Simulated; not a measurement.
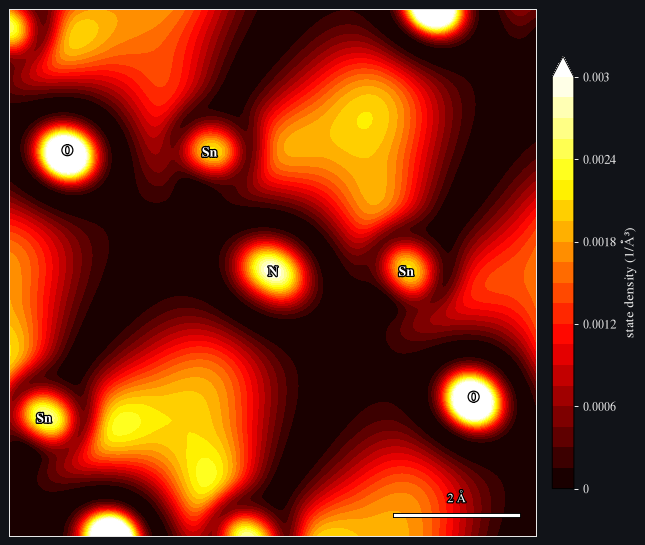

N on an oxygen site in SnO (64-site supercell, relaxed). Density of the Kohn–Sham states between +0.48 and +0.59 eV from the Fermi level, scaled to one electron: a map on a plane through the defect site (centre) and two of its neighbours; periodic copies of the defect may show near the edges.

Host space group Cmce; k mesh 1×1×1 (Γ alone, too coarse to place levels well against the band edges), Gaussian smearing of 0.05 eV; spin-polarised. The host cell comes from a database of computed structures, not from a measurement. The defect started at one place with small seeded moments; other sites and spin states weren't tried.

All numbers below come from DFT PBE, scalar-relativistic, plane waves, PAW.

In a PAW calculation such maps are meaningful between the atoms, not at the nuclei.

> Describe this state.

The summed density of these states is spread over much of the cell: about 10 % lies on the five atoms within 2.2 Å of the site, out of 64. Shares are sums over atomic cells sized by the Bader volumes. Projected on a minimal set of atomic orbitals, a measure other than the cells, its character is Sn 5p (85 %) and O 2s (15 %). The window holds 4 spin-orbitals, empty. The perfect supercell's gap on this k mesh is 0.5 eV (semilocal functionals narrow gaps, and a coarse mesh can miss the band edges).

Time and hardware: 4 timed runs behind this (inputs of 64 atoms) took 5.8 to 87 s of wall time each, on 8 threads of Arm Neoverse V2. Launch command: `dft run input.yaml --threads 8 --pin off --max-ram 16384MiB --backend cpu --events-out ev --progress --plain --runs-dir out`. The machines were shared with other jobs. The program was a development build.
